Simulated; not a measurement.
Read the following structure.

```yaml
crystal:
  lattice:
    - [4.82669, 0.00000, 0.00000]
    - [0.00000, 4.82669, 0.00000]
    - [0.00000, 0.00000, 4.82669]
  atoms:
    - { symbol: Al, position: [0.00000, 0.00000, 0.00000] }
    - { symbol: In, position: [0.50000, 0.50000, 0.00000] }
    - { symbol: In, position: [0.50000, 0.00000, 0.50000] }
    - { symbol: In, position: [0.00000, 0.50000, 0.50000] }
    - { symbol: N, position: [0.77049, 0.77049, 0.22951] }
    - { symbol: N, position: [0.77049, 0.22951, 0.77049] }
    - { symbol: N, position: [0.22951, 0.77049, 0.77049] }
    - { symbol: N, position: [0.22951, 0.22951, 0.22951] }
```

**Say what kind of structure these coordinates give.**

Chemical formula AlIn3N4. The structure has P-43m (No. 215) symmetry and a primitive cubic lattice. One cell contains 1 Al, 3 In, 4 N, 8 atoms in all. The polyhedra are InN4 tetrahedra; they share corners. The coordination shell of Al holds four N in a tetrahedral arrangement at 1.92 Å. Each In atom has four N in a distorted tetrahedral arrangement at 2.15 Å around it. N is surrounded by three In and one Al in a distorted tetrahedral arrangement (2.15 Å to In, 1.92 Å to Al). The bonds build a three-dimensional framework.

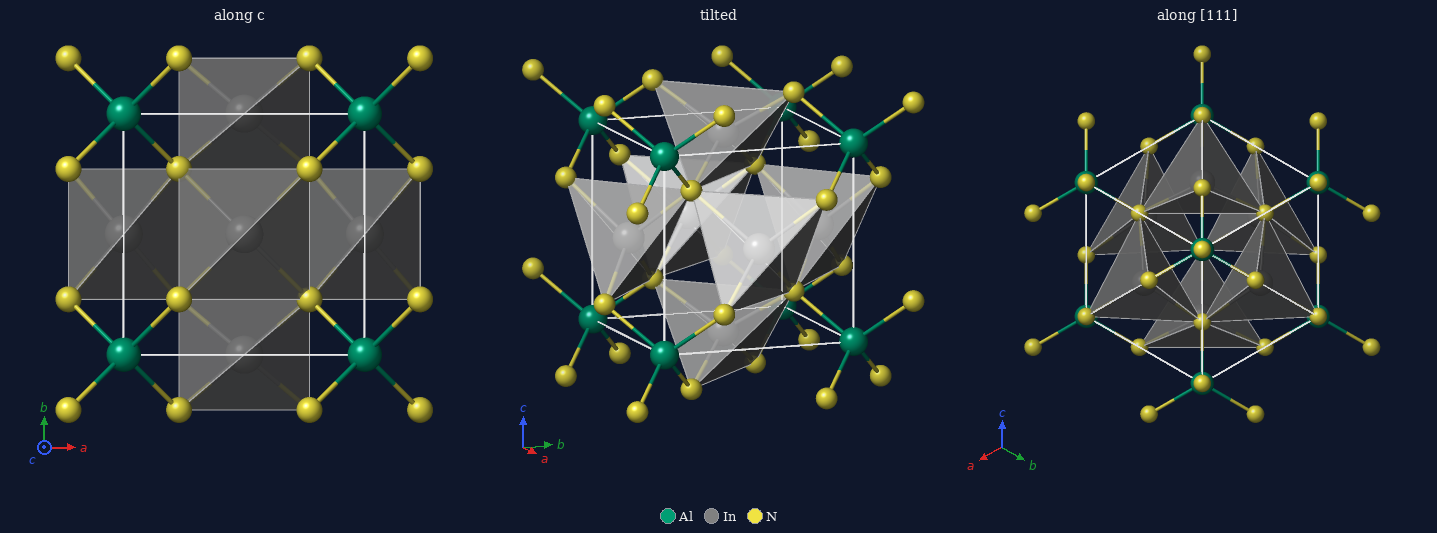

The image is a polyhedral drawing of a crystal, viewed along the c axis, slightly off an axis and along [111]. The wireframe shows the conventional unit cell. Some atoms of the next cells are drawn as well. Colours: aluminium teal, indium grey, nitrogen yellow.

It goes back to a structure listed in the Materials Project, with elements exchanged, so it need not be a known form of the compound. It is drawn as it came out of a relaxation with the program, DFT PBEsol, scalar-relativistic, plane waves, PAW.

Time and hardware: the PBEsol cell relaxation behind this (16 atoms in its input) needed 36 s of wall time on 2 threads of virtual AMD Turin (Zen 5), with a peak memory of 0.81 GiB. The command was `dft run input.yaml --threads 2 --pin off --max-ram 5120MiB --backend cpu --events-out ev --progress --plain --runs-dir out`. The host was shared, and the program was a development build.
